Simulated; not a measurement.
# Molecular dynamics of Mg$_{8}$O$_{9}$ (part 2 of 2)

Continued. System: Mg$_{8}$O$_{9}$ (defect cell, 17 atoms in the cell). Method: DFT PBE, scalar-relativistic, plane waves, PAW, PAW set soft_1, spin-polarised; cutoff 420 eV, 2×2×2 k-mesh, Fermi–Dirac smearing of 0.05 eV, collinear spins. The structure derives from an entry of the Crystallography Open Database. It belongs to a series of runs on one base structure; here: dynamics from the start.

Geometry of the input (Å; fractional positions):
```
0.0000  3.8550  3.8550
3.8550  0.0000  3.8550
3.8550  3.8550  0.0000
Mg -0.0004  -0.0050  0.0029
O  0.2565  0.2462  0.2488
Mg -0.0225  0.0679  0.4776
O  0.2605  0.2188  0.7606
Mg 0.0027  0.4955  -0.0007
O  0.2768  0.7450  0.2018
Mg 0.0026  0.4953  0.5027
O  0.2766  0.7450  0.7767
Mg 0.5029  -0.0049  0.0029
O  0.7488  0.2462  0.2489
Mg 0.5028  -0.0050  0.4996
O  0.7487  0.2462  0.7566
Mg 0.5097  0.4711  0.0098
O  0.7531  0.7411  0.2531
Mg 0.4993  0.4955  0.5028
O  0.7017  0.7449  0.7769
O  0.1010  0.6964  0.6011
```

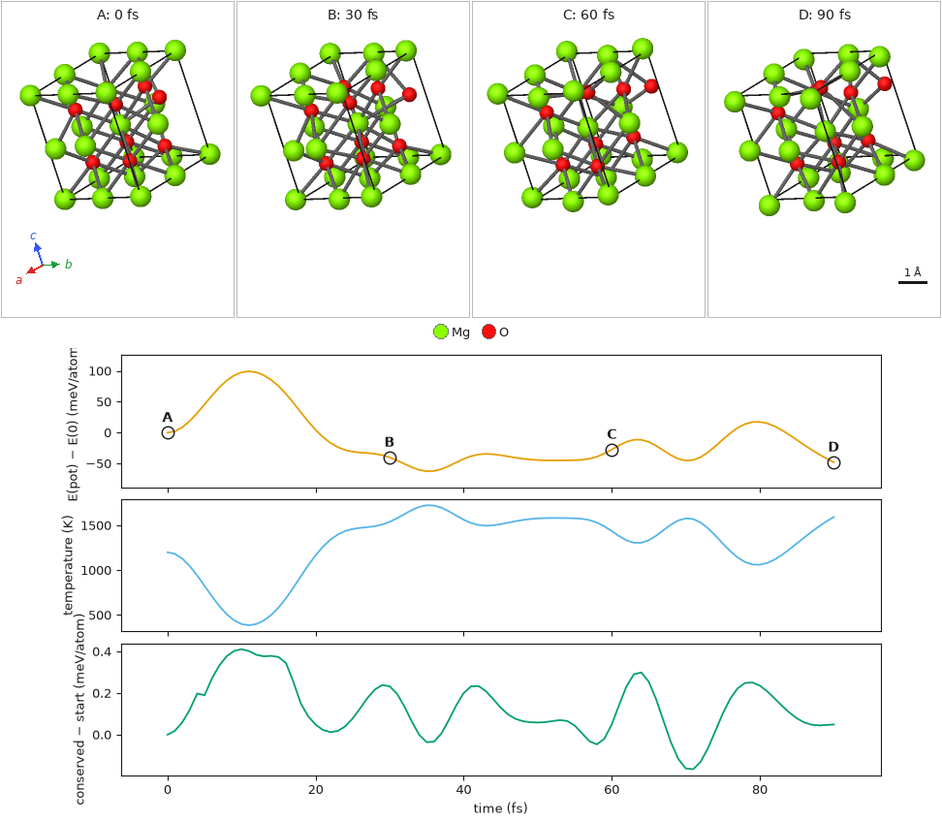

*Frames of the molecular dynamics (ball-and-stick, reduced simulation cell, seen slightly off an axis) above the curves, on which the letters mark them.*

The trajectory kept here has 91 frames over 90 fs. The temperature starts at 1200 K, ranges from 386 to 1724 K and averages 1414 K over the second half. The potential energy ends 47.9 meV/atom below its first value. The conserved quantity stays within 0.58 meV/atom. With the common drift removed, the root-mean-square displacement is 0.38 Å, and O17 has moved furthest (1.09 Å).

```
NSCF: frozen V_eff on 8 k-points
the band table was solved once a step of the walk had ended and its energy, with any forces and stress, was formed, with the checks that follow a solve (5168 applications of the Hamiltonian). They found nothing against the state; the energy, forces and stress were not computed again (output.eigenvalues in the input reference)
SCF converged after 7 iterations
Magnetization: 0.0000 μB (67.0000 up, 67.0000 down)
Absolute magnetization: 0.0000 μB (∫|ρ↑−ρ↓|, with the PAW one-centre terms)
Spin contamination: 0.0000 ħ² per cell (⟨S²⟩ above its minimum at these occupations)
Per-site moments (μB) at R_I (Å): [(8.741233289970449e-10, 0.7470258735400314), (4.493022953526057e-10, 0.687937976984098), (-4.796996167942787e-10, 0.7029587949335779), (1.749704329676443e-9, 0.7470258735400314), (-3.0334333517026735e-10, 0.7608456698450454), (-3.513915377209103e-8, 0.7338385717703649), (-1.9245156169949772e-10, 0.6918800437493698), (-4.5138440075162625e-8, 0.7333252299251568), (1.082721919186702e-9, 0.6932345170197184), (3.2388986687387106e-9, 0.7339619642121634), (3.4564001054824204e-11, 0.7339619642121634), (2.5861280253380644e-9, 0.774973324492073), (7.264216848196342e-10, 0.687937976984098), (8.906567097149487e-10, 0.7469040734004894), (1.0820664659647865e-9, 0.7512804211389444), (-1.5065146956233053e-7, 0.5818993036162754), (1.679008600864527e-7, 0.5818993036162754)]
Free energy (F): -20498.756084 eV
Harris-Foulkes:  -20498.756084 eV  (|F-HF|=3.20e-10)
Internal energy: -20498.756084 eV  (E = F + TS)
E sigma→0 (E₀):  -20498.756084 eV
Fermi energy:    16.269130 eV
--- Per-component energies (eV) ---
  E_band       = -1748.084966
  E_kinetic    = 2219.197804
  E_local      = -12322.963336  (includes V_loc(G=0)·N_el)
  E_nonlocal   = 2039.578666
  E_hartree    = 4087.437575
  E_xc         = -905.301746
  E_vxc        = -1161.832281  (∫ρ·V_xc dr)
  E_paw        = -3859.723694  (= ΣΔE_a)
  E_vpaw       = -696.947189  (= ΣTr[D̂ρ^β])
  E_aug_tail   = 0.005953  (compensation charges beyond the density's cutoff)
  E_ewald      = -11756.987306
  E_smearing   = -0.000000  (= −TS)
  E_closure    = -0.000000  (closes the sum)
  Σ components = -20498.756084   (vs F -20498.756084, Δ=0.00e0)
--- Forces (eV/Å), atoms counted from 1 ---
  atom   1  Mg     0.51142396     0.12752755    -3.08769898
  atom   2  O      2.54865499     0.34303376    -1.38824387
  atom   3  Mg     0.07666948    -2.86426061     0.19060797
  atom   4  O     -1.17794662    -0.42900300     0.44304879
  atom   5  Mg    -0.70699887     2.09104873    -1.34541146
  atom   6  O      1.43175439    -0.59256763     1.37607716
  atom   7  Mg    -1.91707245    -0.25261696    -2.88292366
  atom   8  O      3.12776210     2.53911146     1.42646859
  atom   9  Mg    -0.50291518     0.34331758     0.75730376
  atom  10  O      0.05836845     0.45075413     2.68238883
  atom  11  Mg     1.09444838     0.68072724    -2.19723476
  atom  12  O      1.01973647    -0.42201355     1.04113609
  atom  13  Mg    -0.87891098    -0.02025790     6.09875147
  atom  14  O     -2.84509606     0.05962165     0.79245806
  atom  15  Mg    -1.22130025     0.08544024    -2.47382475
  atom  16  O     -3.19871171    -1.87333158     0.32867596
  atom  17  O      2.58010194    -0.26645368    -1.76159738
  max |Σ_I F_I| component: 7.74e-5 eV/Å
--- Band table (eV; the first three rows and the last of 16) ---
  k-point 0 ↑: bands = ["-59.3347", "-59.2043", "-59.0368", "-58.9848", "-58.8974", "-58.8054", "-58.6503", "-58.5590", "-26.2566", "-26.1261", "-26.1219", "-26.1040", "-26.0107", "-25.9875", "-25.9611", "-25.8991", "-25.8025", "-25.7829", "-25.7588", "-25.7320", "-25.7162", "-25.6645", "-25.6634", "-25.6140", "-25.5886", "-25.5496", "-25.4477", "-25.4301", "-25.4101", "-25.4017", "-25.3277", "-25.2910", "-9.7839", "-6.0326", "-4.7258", "-4.0502", "-3.9654", "-3.9141", "-3.7109", "-3.3093", "-2.5861", "5.4145", "5.5331", "6.6126", "6.7245", "6.7478", "6.9310", "7.1568", "9.4632", "9.6893", "10.1906", "10.4645", "10.5959", "10.7372", "10.8912", "11.0326", "11.0919", "11.4208", "11.6679", "11.7333", "11.7780", "11.8619", "11.9486", "12.0010", "12.4553", "12.6012", "12.6864", "20.0652", "20.3305", "21.3655", "21.6505", "21.7872", "21.8900", "22.4201", "24.2008", "25.1014", "26.0314", "26.7132", "27.1745", "27.7097", "27.7473", "28.0162", "28.2413", "28.4416", "29.2930"]
  k-point 1 ↑: bands = ["-59.3346", "-59.2039", "-59.0369", "-58.9847", "-58.8972", "-58.8057", "-58.6505", "-58.5592", "-26.2378", "-26.1185", "-26.1062", "-26.0900", "-25.9944", "-25.9764", "-25.9708", "-25.8870", "-25.7989", "-25.7892", "-25.7670", "-25.7305", "-25.7134", "-25.6771", "-25.6576", "-25.6138", "-25.6023", "-25.5688", "-25.4559", "-25.4491", "-25.4157", "-25.4054", "-25.3383", "-25.2919", "-9.6723", "-5.9365", "-4.9759", "-4.7088", "-4.0471", "-3.8745", "-3.8116", "-3.3808", "-1.3875", "4.8076", "6.2566", "6.3456", "7.1879", "7.3227", "7.7098", "8.2022", "8.6277", "9.3895", "9.4078", "9.8852", "9.9569", "10.1805", "10.2592", "10.3625", "10.7794", "10.9399", "11.3160", "11.4468", "11.7379", "11.9837", "12.0557", "12.1443", "12.7459", "13.0316", "13.5798", "18.7643", "21.8620", "22.0704", "22.8231", "23.3775", "23.4312", "24.1412", "24.7964", "25.4903", "26.1144", "26.3049", "26.6130", "26.7111", "26.8161", "26.9670", "27.8133", "28.4038", "28.9812"]
  k-point 2 ↑: bands = ["-59.3345", "-59.2040", "-59.0363", "-58.9853", "-58.8975", "-58.8055", "-58.6502", "-58.5595", "-26.2306", "-26.1111", "-26.1067", "-26.0932", "-25.9925", "-25.9746", "-25.9575", "-25.8952", "-25.8169", "-25.7789", "-25.7616", "-25.7481", "-25.7330", "-25.6742", "-25.6538", "-25.6130", "-25.5871", "-25.5644", "-25.4421", "-25.4343", "-25.4279", "-25.4095", "-25.3327", "-25.3189", "-9.7063", "-5.8012", "-4.7785", "-4.5073", "-4.0477", "-3.8832", "-3.8516", "-3.5230", "-2.2197", "5.9424", "6.5995", "7.0446", "7.1537", "7.3751", "7.7696", "7.9643", "8.6412", "9.2454", "9.6059", "9.7571", "9.9147", "10.0662", "10.1106", "10.6323", "10.6577", "10.8823", "10.9546", "11.2676", "11.3383", "11.7252", "11.9132", "12.0776", "12.1321", "12.2823", "13.6814", "20.3120", "21.7980", "22.4175", "23.2921", "23.5116", "23.5480", "23.6297", "25.3690", "25.5353", "25.9524", "26.0767", "26.4524", "26.6839", "26.9585", "27.8634", "28.1826", "28.4828", "28.6409"]
  k-point 7 ↓: bands = ["-59.3345", "-59.2040", "-59.0364", "-58.9849", "-58.8979", "-58.8052", "-58.6506", "-58.5592", "-26.2297", "-26.1164", "-26.1055", "-26.0943", "-25.9925", "-25.9722", "-25.9619", "-25.8987", "-25.7945", "-25.7890", "-25.7551", "-25.7470", "-25.7284", "-25.6873", "-25.6475", "-25.6316", "-25.5683", "-25.5490", "-25.4639", "-25.4379", "-25.4313", "-25.4234", "-25.3385", "-25.2937", "-9.7046", "-5.8353", "-4.6361", "-4.6036", "-4.1022", "-3.9501", "-3.8125", "-3.3905", "-2.2904", "6.0156", "6.6114", "6.9552", "7.1964", "7.2282", "7.7647", "7.9351", "8.7809", "9.1855", "9.6796", "9.7355", "10.0422", "10.0854", "10.1900", "10.6094", "10.6479", "10.7593", "10.9141", "11.1564", "11.5053", "11.7697", "11.8250", "12.0775", "12.1984", "12.3978", "13.4141", "20.3193", "21.8000", "22.7021", "23.1690", "23.3125", "23.3745", "23.7813", "25.2700", "25.7901", "25.9429", "26.3030", "26.3438", "26.5383", "27.3825", "27.8003", "28.0036", "28.4296", "28.7575"]
--- MD trajectory: 90 steps, t = 0.0 → 90.0 fs ---
  final state: T = 1592.9 K   F+E_penalty+E_count = -20498.75608449 eV   E_kin = 3.294287 eV
  conserved energy: peak-to-peak 9.800e-3 eV (5.765e-4 eV/atom) over 90.0 fs
```

Trajectory as extended XYZ (Å, eV, eV/Å), 6 of the 91 frames kept, from step=0 to step=90
```
17
Lattice="0.0000 3.8550 3.8550 3.8550 0.0000 3.8550 3.8550 3.8550 0.0000" Properties=species:S:1:pos:R:3:forces:R:3 step=0 time_fs=0.0 energy=-20497.94116 temperature=1200.0
Mg   -0.0079    0.0096   -0.0209    0.0029  -0.0043   0.0325
O     1.9081    1.9481    1.9380    0.0013   0.0021   0.0067
Mg    2.1028    1.7544    0.1751   -0.0729   0.0710  -0.0745
O     3.7756    3.9361    1.8478    0.0328  -0.0339   0.0334
Mg    1.9078    0.0079    1.9207   -0.0287  -0.0032   0.0050
O     3.6498    1.8452    3.9390   -0.3272  -0.0327   0.0438
Mg    3.8475    1.9482    1.9197    0.0069   0.0294   0.0065
O     5.8661    4.0606    3.9383    0.0485   0.3378   0.0481
Mg   -0.0078    1.9497    1.9195    0.0039  -0.0339   0.0037
O     1.9083    3.8461    3.8356    0.0014  -0.0074   0.0005
Mg    1.9070    3.8646    1.9193    0.0316  -0.0040   0.0023
O     3.8657    5.8031    3.8354    0.0067   0.0019   0.0006
Mg    1.8538    2.0024    3.7810   -0.0653   0.0642  -0.0645
O     3.8327    3.8789    5.7599   -0.0015  -0.0009  -0.0013
Mg    3.8485    3.8630    3.8351    0.0044  -0.0023  -0.0294
O     5.8668    5.7002    5.5769    0.0434  -0.0320  -0.3258
O     5.0018    2.7065    3.0742    0.3116  -0.3517   0.3127
17
Lattice="0.0000 3.8550 3.8550 3.8550 0.0000 3.8550 3.8550 3.8550 0.0000" Properties=species:S:1:pos:R:3:forces:R:3 step=18 time_fs=18.0 energy=-20497.38065 temperature=931.8
Mg   -0.1264   -0.0360   -0.0849    1.6158   3.1519   1.3366
O     1.9002    1.9522    1.9892    0.4289   0.2273  -0.8651
Mg    2.1695    1.6678    0.2501    0.0321   0.7826   0.6276
O     3.7360    4.0107    1.9452    1.4054  -1.9484  -2.1858
Mg    1.9715   -0.0888    1.8586   -1.8074   1.9544   1.8797
O     3.6103    1.9142    4.0490    1.1200   0.0225  -1.2786
Mg    3.7633    2.0245    1.9296    0.3851  -0.3216   0.7709
O     5.8060    4.1042    3.9242   -0.4661  -0.8589  -0.4001
Mg    0.0815    1.9649    1.9319   -0.6164   0.7592   0.9959
O     1.9173    3.8251    3.7991   -1.0981   0.0629  -0.0169
Mg    1.8755    3.9287    1.8546   -0.2798  -0.3907   1.1206
O     3.9126    5.8798    3.8951   -1.4461  -1.2925  -0.6467
Mg    1.8420    2.0036    3.8150    0.4621   0.1680  -0.4281
O     3.8267    3.9878    5.7244    0.2904  -0.9485  -0.0349
Mg    3.8625    3.8035    3.7264    1.2587   0.4645   2.2818
O     5.9255    5.7902    5.6314   -0.2912   0.5052   1.3237
O     5.0590    2.4605    3.0432   -0.9933  -2.3379  -4.4805
17
Lattice="0.0000 3.8550 3.8550 3.8550 0.0000 3.8550 3.8550 3.8550 0.0000" Properties=species:S:1:pos:R:3:forces:R:3 step=36 time_fs=36.0 energy=-20498.99774 temperature=1720.4
Mg   -0.0704    0.2260   -0.0233   -0.1027  -2.5007  -1.2403
O     1.9175    1.9945    1.9784   -2.5761  -0.0446   1.7004
Mg    2.1256    1.7356    0.3014   -2.7721   1.3836  -2.0868
O     3.8883    3.8369    1.7755   -1.7771   1.6926   2.7948
Mg    1.8537    0.0041    1.9833    1.2567  -0.9668  -0.9266
O     3.7125    1.9926    4.0327    0.1360   0.7483  -0.9889
Mg    3.6242    2.0487    1.9524    2.2937  -0.9894  -0.2525
O     5.7137    3.9484    3.8276    2.4605  -0.5322   1.1464
Mg    0.0945    2.0478    2.0200    1.2206  -0.7464  -0.4195
O     1.7941    3.8212    3.7892    2.1691   0.0681   1.4121
Mg    1.8464    3.9637    1.9034    1.1656   0.4995  -0.0602
O     3.8183    5.7568    3.8511    1.8986   0.7993   0.4274
Mg    1.8475    2.0118    3.8261   -0.1207  -0.7436   0.3325
O     3.8226    3.9514    5.7075   -1.3139   0.2102   1.0108
Mg    3.9465    3.7921    3.8321   -2.6358   0.4857  -0.7430
O     6.1211    5.8624    5.5857   -0.7742  -0.4141  -1.9161
O     5.1660    1.9070    2.6721   -0.5282   1.0507  -0.1905
17
Lattice="0.0000 3.8550 3.8550 3.8550 0.0000 3.8550 3.8550 3.8550 0.0000" Properties=species:S:1:pos:R:3:forces:R:3 step=54 time_fs=54.0 energy=-20498.70400 temperature=1580.4
Mg    0.0108    0.2419   -0.0239    0.2555  -2.1232   1.4405
O     1.7847    2.0192    2.0828    4.5069  -0.6490  -3.1932
Mg    1.8594    1.9748    0.1878    0.6805  -2.9037  -0.3789
O     3.8034    3.8850    1.9737    1.2588   0.2573  -0.4401
Mg    1.8318    0.0300    2.0154   -0.2866  -1.7191  -0.4593
O     3.8405    2.0880    3.8675   -0.6567  -1.5017   0.5687
Mg    3.6139    1.9643    1.8880   -0.3090   1.1077   0.6832
O     5.8786    3.6789    3.9038   -1.7681   4.9821  -0.1109
Mg    0.1354    2.0589    2.0771   -3.9665  -0.1043  -1.0674
O     1.9349    3.8565    3.9754   -1.5409   1.2522  -1.0247
Mg    1.9618    3.9511    1.9498   -0.4787  -2.7079   0.0453
O     3.8502    5.7559    3.9058   -0.7888   0.9538   0.3183
Mg    1.8518    1.9655    3.7999    0.2431  -0.0656  -0.6426
O     3.6541    3.9328    5.8440    2.3585  -0.4892  -0.5167
Mg    3.8204    3.8834    3.8902    0.2565   0.2436   0.6619
O     6.2220    5.8147    5.3711    3.5170   1.1274  -0.3574
O     5.2630    1.6754    2.3125   -3.2815   2.3397   4.4733
17
Lattice="0.0000 3.8550 3.8550 3.8550 0.0000 3.8550 3.8550 3.8550 0.0000" Properties=species:S:1:pos:R:3:forces:R:3 step=72 time_fs=72.0 energy=-20498.61795 temperature=1532.0
Mg    0.0795    0.0217    0.0987   -2.6162   2.9572   0.1973
O     1.9458    1.9273    1.8272   -3.9712   0.0506   2.4923
Mg    1.7328    2.0441    0.0685    1.5461   1.0394   2.3865
O     3.8732    3.9949    2.1353   -0.7924  -1.1035  -1.4829
Mg    1.8393   -0.1330    1.9912    1.4463   1.2525   0.6917
O     3.7503    1.9807    3.7941    0.8396   0.9808   0.3695
Mg    3.6225    1.9713    1.9006    2.7959  -0.3626   1.6637
O     5.7911    4.0069    3.9897   -1.0437  -4.3909  -1.3900
Mg    0.0967    2.0367    2.0815    1.6081  -1.1379  -0.9966
O     1.8790    4.0458    3.9883    0.6448  -2.5722  -1.3281
Mg    1.9839    3.7868    2.0124   -1.0929   3.3506   0.1873
O     3.8315    5.9269    3.9547   -0.3512  -1.3521  -1.0065
Mg    1.8518    1.8769    3.6823    0.2087   1.9791  -1.4639
O     3.8222    3.8605    5.9053    0.0102   0.6411  -0.4508
Mg    3.7273    3.9991    4.0095    1.4039  -1.8082  -0.0788
O     6.2619    5.8251    5.2624    1.1361   0.9366  -0.1788
O     5.3067    1.8469    2.2877   -1.7719  -0.4603   0.3879
17
Lattice="0.0000 3.8550 3.8550 3.8550 0.0000 3.8550 3.8550 3.8550 0.0000" Properties=species:S:1:pos:R:3:forces:R:3 step=90 time_fs=90.0 energy=-20498.75608 temperature=1592.9
Mg   -0.0886    0.0952    0.2408    0.5114   0.1275  -3.0877
O     1.8527    1.8336    1.8658    2.5487   0.3430  -1.3882
Mg    1.8624    2.1102    0.1511    0.0767  -2.8643   0.1906
O     3.8604    3.9044    2.0487   -1.1779  -0.4290   0.4430
Mg    1.9725   -0.1483    2.0250   -0.7070   2.0910  -1.3454
O     3.7608    2.0048    3.7935    1.4318  -0.5926   1.3761
Mg    3.6982    1.9780    2.0158   -1.9171  -0.2526  -2.8829
O     5.5749    3.8775    3.8756    3.1278   2.5391   1.4265
Mg    0.1332    1.9191    2.0041   -0.5029   0.3433   0.7573
O     1.8538    3.8893    3.8360    0.0584   0.4508   2.6824
Mg    1.8978    3.9668    2.0589    1.0944   0.6807  -2.1972
O     3.7345    5.8802    3.8739    1.0197  -0.4220   1.0411
Mg    1.8450    1.9729    3.5277   -0.8789  -0.0203   6.0988
O     3.9450    3.8647    5.9060   -2.8451   0.0596   0.7925
Mg    3.7660    3.9157    4.0843   -1.2213   0.0854  -2.4738
O     6.3077    5.9193    5.1917   -3.1987  -1.8733   0.3287
O     5.3402    1.9283    2.3542    2.5801  -0.2665  -1.7616
```

Summary

- outcome: finished
- mean temperature over the second half: 1414 K
- trajectory: 90 steps, 90 fs
- ensemble: nvt_nose_hoover
- temperature in the input: 1200.0 K
- time step: 1 fs
- electrons treated: 134
- potential energy (free energy of the electrons) (last step): −20498.7561 eV
- Fermi energy (last step): 16.269 eV
- gap on the k-point mesh (last step): 4.98 eV
- net moment of the cell (last step): 0.00 μB
- integrated absolute moment (last step): 0.00 μB
- largest force (length of the vector) (last step): 6.162 eV/Å
- wall time: 19 min
- peak memory: 0.79 GiB

Notes

The electronic state found may not be the lowest one. Notes on the run: a screening estimate came out negative during mixing; starting moments were lost or changed. The mesh needn't hold the band edges, so the true gap of this method can differ. The k-point mesh may be coarse for a cell of this size, so the results may not be converged. So short a trajectory is not equilibrated.

Hardware: one thread of Arm Neoverse V1. The host was shared with other jobs. The program was a development build.
